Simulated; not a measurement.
**Single-point calculation of Mo3Si**

- system: Mo3Si (16 atoms in the cell)
- method: DFT PBE, scalar-relativistic, plane waves, PAW, no spin polarisation

The structure derives from an entry of the Crystallography Open Database. It belongs to a series of runs on one base structure; here: the crystal opened by -0.30 A across the cut. Figures and captions count atoms from 1; the log counts them from 0 in places.

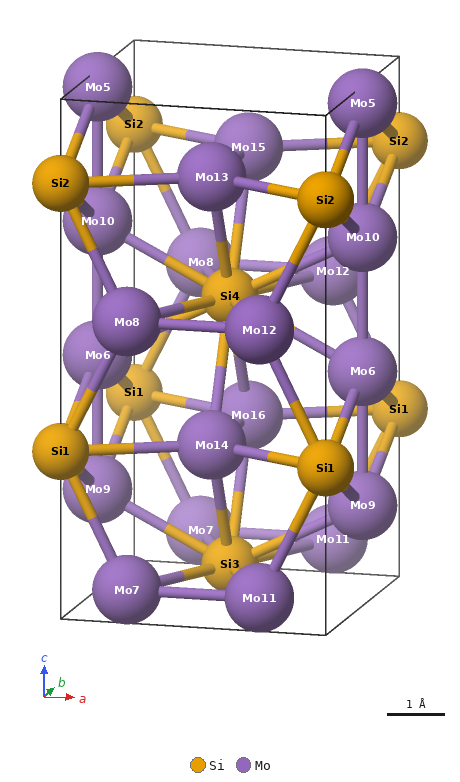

Fig. 1: The input geometry (ball-and-stick view of the cell of the calculation, seen slightly off an axis; atoms are numbered from 1 in the order of the input). An atom can appear more than once, as a periodic image.

Results in brief

- outcome: converged
- space group (tolerance 0.01 Å): Pmm2 (25)
- electrons treated: 184
- free energy: −62018.9933 eV
- Fermi energy: 20.198 eV
- gap on the k-point mesh: none (metallic)
- pressure: 11.16 GPa
- largest force (length of the vector): 4.849 eV/Å
- hardware: 2 threads of Oxide Virtual Turin-like (Zen 5), 32 GiB of memory available, shared host
- wall time: 1.8 min (CPU time 3.5 min)
- peak memory: 1.5 GiB

Input file
```yaml
crystal:
  lattice:
    - [0.0, -4.9064535175, 0.0]
    - [0.0, 0.0, -4.9064535175]
    - [9.5129070351, 0.0, 0.0]
  atoms:
    - { symbol: Si, position: [1.0, 0.0, 0.3223550317] }
    - { symbol: Si, position: [1.0, 0.0, 0.8381230823] }
    - { symbol: Si, position: [0.5, 0.5, 0.0644710063] }
    - { symbol: Si, position: [0.5, 0.5, 0.580239057] }
    - { symbol: Mo, position: [1.0, 0.5, 0.967065095] }
    - { symbol: Mo, position: [1.0, 0.5, 0.4512970443] }
    - { symbol: Mo, position: [0.25, 0.0, 0.0644710063] }
    - { symbol: Mo, position: [0.25, 0.0, 0.580239057] }
    - { symbol: Mo, position: [0.0, 0.5, 0.193413019] }
    - { symbol: Mo, position: [0.0, 0.5, 0.7091810696] }
    - { symbol: Mo, position: [0.75, 1.0, 0.0644710063] }
    - { symbol: Mo, position: [0.75, 1.0, 0.580239057] }
    - { symbol: Mo, position: [0.5, 0.25, 0.8381230823] }
    - { symbol: Mo, position: [0.5, 0.25, 0.3223550317] }
    - { symbol: Mo, position: [0.5, 0.75, 0.8381230823] }
    - { symbol: Mo, position: [0.5, 0.75, 0.3223550317] }
basis:
  ecutwfc: 420
kpoints:
  mp_grid: { grid: [8, 8, 4] }
hamiltonian:
  xc: pbe
scf:
  occupations: { method: gaussian, width: 0.15 }
output:
  forces: true
  stress: true
  eigenvalues: true
  write_density: true
  write_potential: true
  elf: true
  volumetric_format: npy
```

Command:
```bash
dft run input.yaml --threads 2 --pin off --max-ram 5120MiB --backend cpu --events-out ev --progress --plain --runs-dir out
```

Output
```
Engine: dft, x86_64-unknown-linux-gnu
Pseudopotentials: kind: paw
Pseudopotential: Si, paw, valence charge 4, recommended cutoff 420 eV (normal), Si.paw
Pseudopotential: Mo, paw, valence charge 14, recommended cutoff 420 eV (normal), Mo.paw
Functional definition: PBE
  parameter kappa = 0.804
  parameter beta = 0.06672455060314922
  exchange = pbe_x(kappa = kappa, mu = beta*pi^2/3)
  correlation = pbe_c(beta = beta)
Crystal: 16 atoms, lattice volume = 229.007 Å³
Basis set: ecut = 420 eV, 4459 PW (Γ), exchange–correlation on 72×72×128 points (8 copies of the dense FFT grid, shifted against one another)
Bands: 111, of which v1, the nominal top of the filled ones, is band 92 counted from 1 (91 counted from 0)
Symmetry: 4 space group operations
Space group: Pmm2 (ITA 25), of the structure as read, at distance tolerance 6.1e-5 Å
k-points: 75 of 256 (time reversal used)
Non-local potential: Si, projectors of the file, l = 0: 2, l = 1: 2, l = 2: 2
Non-local potential: Mo, projectors of the file, l = 0: 3, l = 1: 2, l = 2: 2, l = 3: 1
PAW form: soft (Blöchl's): semilocal exchange-correlation on the pseudo side does not see the compensation charge
PAW one-centre angular grid: Si, 110 points (default); XC on 64 Gauss nodes
PAW one-centre angular grid: Mo, 590 points (default); XC on 64 Gauss nodes
Initial density: superposition of atomic densities (neutral atoms: chi_scale 0, normalization atom), corrected by the library's trained network
Initial wavefunctions: pseudopotential atomic-orbital guess
Functional: x = pbe(κ = 0.804, μ = 0.2195149727645171), c = pbe(β = 0.06672455060314922)
SCF iter   1: F=—  HF=-62019.000216 eV  |F-HF|=—  |Δ(HF+E_count)|=         —  Δρ=5.49e-3  dr2=1.15e-1  ethr=1.77e-3  ⟨swp⟩=5.6  Hψ=28821  notcnv=0
preconditioner: auto → Kerker (q_TF=auto, 2.631 Å⁻¹)  [metal: Δε(μ)=0.002 eV  Ē_g=5.322 eV  σ=0.150 eV  W_gap=0.01  n_scr=58 (ndim 8)  ℏωp=23.0 eV  f_vac=0.000  D(μ)=8.38/eV (n_scr^D=58)]
SCF iter   2: F=—  HF=-62018.995197 eV  |F-HF|=—  |Δ(HF+E_count)|=   5.02e-3  Δρ=3.02e-3  dr2=3.68e-2  ethr=6.27e-5  ⟨swp⟩=1.2  Hψ=9627  notcnv=0
SCF iter   3: F=—  HF=-62018.993045 eV  |F-HF|=—  |Δ(HF+E_count)|=   2.15e-3  Δρ=3.93e-4  dr2=9.82e-4  ethr=2.00e-5  ⟨swp⟩=2.2  Hψ=9396  notcnv=0
SCF iter   4: F=—  HF=-62018.992973 eV  |F-HF|=—  |Δ(HF+E_count)|=   7.16e-5  Δρ=7.94e-5  dr2=7.84e-5  ethr=5.34e-7  ⟨swp⟩=2.2  Hψ=10741  notcnv=0
SCF iter   5: F=—  HF=-62018.993323 eV  |F-HF|=—  |Δ(HF+E_count)|=   3.50e-4  Δρ=2.75e-5  dr2=6.23e-6  ethr=4.26e-8  ⟨swp⟩=1.7  Hψ=8517  notcnv=0
SCF iter   6: F=—  HF=-62018.993322 eV  |F-HF|=—  |Δ(HF+E_count)|=   5.25e-7  Δρ=5.40e-6  dr2=1.41e-7  ethr=3.39e-9  ⟨swp⟩=2.1  Hψ=9177  notcnv=0
SCF iter   7: F=-62018.993322 eV  HF=-62018.993322 eV  |F-HF|=2.62e-9  |Δ(HF+E_count)|=   6.88e-9  Δρ=1.13e-6  dr2=4.01e-9  ethr=5.43e-11  ⟨swp⟩=12.1  Hψ=49363  notcnv=0
SCF 1 converged in 7 iterations: F = -62018.993322 eV  dr2 = 4.01e-9
  greatest PAW one-centre occupation: 0.998 electrons in one spin orbital (limit 2), on the Mo atom at site 4 (counted from 0), in its partial waves of l = 0
```

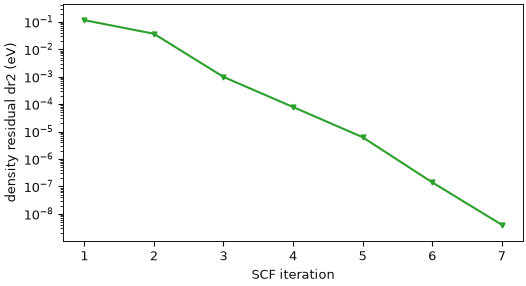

Fig. 2: Convergence of the self-consistent field: density residual dr2 against the SCF iteration. The residual falls at every step.

```
SCF converged after 7 iterations
Free energy (F): -62018.993322 eV
Harris-Foulkes:  -62018.993322 eV  (|F-HF|=2.62e-9)
Internal energy: -62018.898515 eV  (E = F + TS)
E sigma→0 (E₀):  -62018.945919 eV
Entropy (-TS):   -0.094807 eV (-5.925 meV/atom)
Fermi energy:    20.198470 eV
--- Per-component energies (eV) ---
  E_band       = -609.582345
  E_kinetic    = 5511.490163
  E_local      = -11030.856932  (includes V_loc(G=0)·N_el)
  E_nonlocal   = 1822.185092
  E_hartree    = 3897.992464
  E_xc         = -2442.595311
  E_vxc        = -2962.474427  (∫ρ·V_xc dr)
  E_paw        = -40472.709675  (= ΣΔE_a)
  E_vpaw       = -1745.909274  (= ΣTr[D̂ρ^β])
  E_aug_tail   = 0.000604  (compensation charges beyond the density's cutoff)
  E_ewald      = -19304.404921
  E_smearing   = -0.094807  (= −TS)
  E_closure    = 0.000000  (closes the sum)
  Σ components = -62018.993322   (vs F -62018.993322, Δ=0.00e0)
--- Forces (eV/Å), atoms counted from 1 ---
  atom   1  Si     0.22244048     0.00000000     0.00000000
  atom   2  Si    -2.32048465     0.00000000     0.00000000
  atom   3  Si     2.43375300     0.00000000     0.00000000
  atom   4  Si    -0.10169520     0.00000000     0.00000000
  atom   5  Mo    -4.84941556     0.00000000     0.00000000
  atom   6  Mo     0.54887122     0.00000000     0.00000000
  atom   7  Mo     2.67786494    -0.14420016     0.00000000
  atom   8  Mo    -0.04548427     0.02936104     0.00000000
  atom   9  Mo     4.16759284     0.00000000     0.00000000
  atom  10  Mo    -0.79223612     0.00000000     0.00000000
  atom  11  Mo     2.67786494     0.14420016     0.00000000
  atom  12  Mo    -0.04548427    -0.02936104     0.00000000
  atom  13  Mo    -2.41913746     0.00000000    -0.06630741
  atom  14  Mo     0.13234407     0.00000000    -0.01263707
  atom  15  Mo    -2.41913746     0.00000000     0.06630741
  atom  16  Mo     0.13234407     0.00000000     0.01263707
  max |Σ_I F_I| component: 5.71e-7 eV/Å
--- Stress (GPa, compression-positive) ---
       21.205851       0.000000       0.000000
        0.000000       5.771130       0.000000
        0.000000       0.000000       6.505858
  P = ⅓ Tr σ = 11.1609 GPa (111.609 kbar)
--- Band table (eV; the first three rows and the last of 75) ---
  k-point 0: bands = ["-41.2146", "-41.0115", "-40.9720", "-40.9583", "-40.8841", "-40.8544", "-40.7558", "-40.6318", "-40.6072", "-40.5831", "-40.5577", "-40.5090", "-16.9527", "-16.3056", "-16.2212", "-16.1950", "-16.0884", "-15.4736", "-15.4300", "-15.3605", "-15.3516", "-15.2831", "-15.2731", "-15.0582", "-15.0025", "-14.9623", "-14.8763", "-14.8696", "-14.8509", "-14.8281", "-14.8269", "-14.7865", "-14.7441", "-14.7424", "-14.7419", "-14.7109", "-14.6987", "-14.6928", "-14.6257", "-14.5986", "-14.5957", "-14.5861", "-14.5805", "-13.9237", "-13.9059", "-13.9030", "-13.8826", "-13.4895", "9.5344", "10.6430", "10.7573", "11.1871", "14.0166", "14.1614", "14.6172", "14.6461", "14.6742", "14.9461", "14.9935", "15.2326", "15.2634", "15.2689", "15.4426", "15.5241", "15.5512", "15.5823", "15.9037", "16.3122", "16.3788", "16.9219", "16.9691", "17.0539", "17.4000", "17.4051", "17.4495", "17.4764", "17.5007", "17.5823", "17.6481", "17.7494", "17.7797", "17.9543", "18.0393", "18.1030", "18.4639", "18.5439", "18.6143", "18.7247", "20.2944", "20.7080", "20.7928", "21.1228", "21.2377", "21.3465", "21.4385", "21.5597", "21.6141", "21.7183", "21.8807", "22.2572", "22.3298", "22.4986", "22.5193", "22.6218", "22.6682", "22.6865", "22.8179", "22.8869", "22.9014", "22.9384", "23.0661"]
  k-point 1: bands = ["-41.2105", "-41.0174", "-40.9755", "-40.9516", "-40.8907", "-40.8690", "-40.7283", "-40.6318", "-40.6072", "-40.5831", "-40.5577", "-40.5168", "-16.9144", "-16.3052", "-16.2288", "-16.1825", "-16.0992", "-15.6434", "-15.4732", "-15.3576", "-15.3294", "-15.2820", "-15.2763", "-15.1242", "-14.9972", "-14.9045", "-14.9004", "-14.8652", "-14.8264", "-14.8237", "-14.7588", "-14.7576", "-14.7479", "-14.7084", "-14.7076", "-14.7039", "-14.6845", "-14.6343", "-14.6123", "-14.6044", "-14.5990", "-14.5923", "-14.5869", "-13.9237", "-13.9056", "-13.9032", "-13.8826", "-13.5720", "9.6321", "10.3798", "10.8753", "11.1655", "14.0404", "14.4928", "14.6592", "14.6796", "14.8589", "14.9774", "14.9805", "15.0293", "15.1680", "15.2453", "15.4162", "15.5519", "15.5726", "15.8434", "16.0652", "16.2630", "16.3572", "16.6073", "16.7563", "16.7932", "17.0769", "17.0926", "17.1206", "17.1613", "17.4509", "17.7324", "17.7547", "18.0004", "18.0271", "18.0369", "18.1705", "18.2779", "18.3791", "18.7085", "18.7997", "18.8159", "19.8704", "20.8254", "20.9381", "21.2570", "21.3469", "21.3516", "21.4261", "21.8105", "21.8129", "21.8763", "21.9890", "22.1967", "22.2764", "22.3740", "22.5515", "22.5516", "22.6160", "22.7052", "22.7928", "22.8042", "22.8102", "23.0025", "23.0960"]
  k-point 2: bands = ["-41.2060", "-41.0242", "-40.9758", "-40.9479", "-40.9004", "-40.8749", "-40.7050", "-40.6318", "-40.6072", "-40.5831", "-40.5577", "-40.5257", "-16.8704", "-16.3048", "-16.2338", "-16.1712", "-16.1146", "-15.7935", "-15.4728", "-15.3543", "-15.2960", "-15.2808", "-15.2799", "-15.1819", "-14.9902", "-14.9163", "-14.8901", "-14.8607", "-14.8226", "-14.8181", "-14.7706", "-14.7502", "-14.7252", "-14.7241", "-14.6946", "-14.6872", "-14.6733", "-14.6453", "-14.6124", "-14.6029", "-14.6001", "-14.5939", "-14.3889", "-13.9237", "-13.9052", "-13.9036", "-13.8826", "-13.6843", "9.8040", "10.1189", "10.9212", "11.1423", "14.2928", "14.4263", "14.7175", "14.7203", "14.9973", "14.9975", "15.0356", "15.1850", "15.1855", "15.2361", "15.4078", "15.5462", "15.5544", "15.7123", "16.1493", "16.2969", "16.4593", "16.6072", "16.6252", "16.6503", "16.7366", "16.8722", "16.9444", "16.9979", "17.1047", "17.4176", "17.7025", "18.0320", "18.2355", "18.2573", "18.2963", "18.4228", "18.4599", "18.7963", "18.8660", "18.9484", "20.4559", "20.7437", "20.8820", "20.8836", "21.1267", "21.2226", "21.5472", "22.0016", "22.0492", "22.0957", "22.1298", "22.1364", "22.2028", "22.3013", "22.4123", "22.4180", "22.7169", "22.7184", "22.9479", "22.9707", "23.1012", "23.1149", "23.1361"]
  k-point 74: bands = ["-41.1922", "-40.9228", "-40.8283", "-40.8125", "-40.8120", "-40.7881", "-40.7700", "-40.7663", "-40.7419", "-40.7077", "-40.6966", "-40.5271", "-16.8752", "-15.8476", "-15.3686", "-15.3604", "-15.3198", "-15.2336", "-15.2265", "-15.1883", "-15.1699", "-15.1632", "-15.1622", "-15.1515", "-15.1230", "-15.1229", "-14.9817", "-14.9651", "-14.9395", "-14.9282", "-14.9233", "-14.9071", "-14.8756", "-14.8694", "-14.7937", "-14.7582", "-14.7496", "-14.7410", "-14.7388", "-14.6876", "-14.6794", "-14.6765", "-14.6352", "-14.6029", "-14.5856", "-14.5183", "-14.3787", "-13.6790", "11.1457", "11.1748", "11.4239", "11.4457", "14.0126", "14.3591", "14.5793", "14.8694", "15.3500", "15.4129", "15.5298", "15.5782", "15.6789", "15.7216", "15.7329", "16.0715", "16.1927", "16.2726", "16.2902", "16.5814", "16.6146", "16.6730", "16.7877", "16.8922", "17.0077", "17.3029", "17.5258", "17.7450", "17.8399", "18.0369", "18.1734", "18.2350", "18.3876", "18.4409", "18.7275", "18.7589", "18.8211", "18.8299", "18.9284", "18.9495", "19.1242", "19.1266", "19.2514", "19.3094", "19.3614", "19.5862", "19.8118", "19.8619", "20.7800", "20.8634", "21.0112", "21.1554", "21.1974", "21.2095", "21.2868", "21.4090", "21.4476", "21.6415", "22.0938", "22.2047", "22.2665", "22.3316", "22.4109"]
```

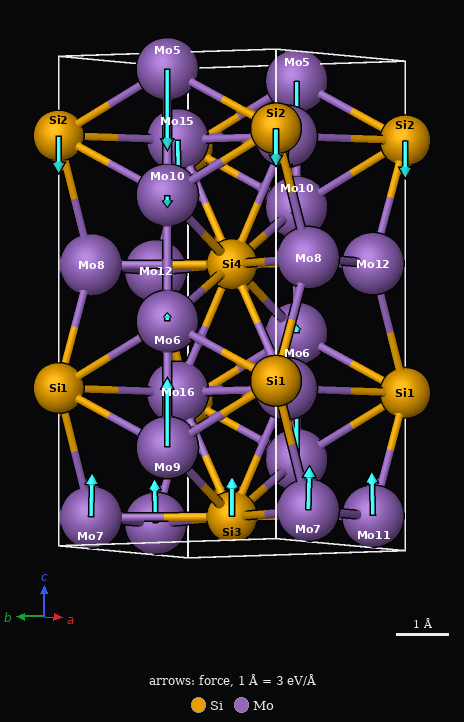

Fig. 3: Forces on the atoms as teal arrows (ball-and-stick view of the cell of the calculation, seen at an oblique angle; atoms are numbered from 1 in the order of the input); the smallest are left out. The largest act on Mo5 (4.85 eV/Å); Mo9 (4.17 eV/Å); Mo7, Mo11 (2.68 eV/Å); Si3 (2.43 eV/Å), among others. The geometry is not a stationary point of this energy.

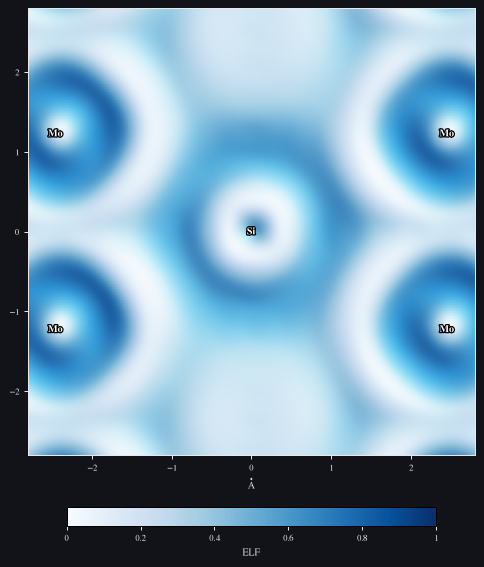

Fig. 4: ELF on the (001) plane of the conventional cell. Atoms in the plane: Si and Mo. Mo–Mo (2.45 Å): the ELF is about 0.30 at the midpoint (no shared electron pair). Si–Mo (2.74 Å): the ELF is about 0.30 at the midpoint. The strong features right at Mo lie inside the PAW spheres (semicore, d or f shells) and say nothing about bonding. The fields are those of the smooth PAW valence density.

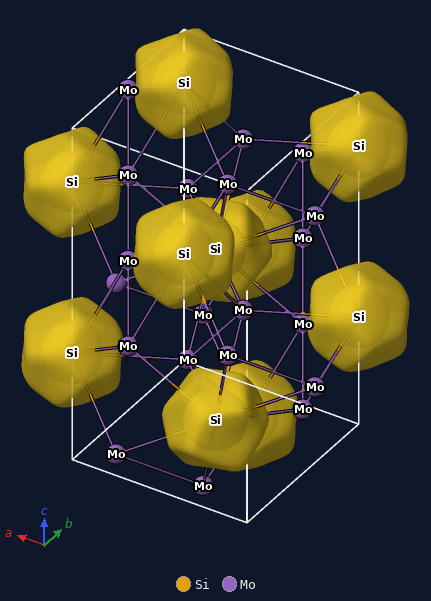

Fig. 5: Isosurface of the electron localisation function at 0.55 (yellow), seen at an oblique angle. Core shells and regions of very low density are left out. Sticks mark near contacts. The outline is the cell set on symmetry axes. Profiles from the grid: Mo–Mo (2.15 Å): the ELF is about 0.30 at the midpoint; no localised pair between them. Si–Mo (2.48 Å): the ELF is about 0.30 at the midpoint.
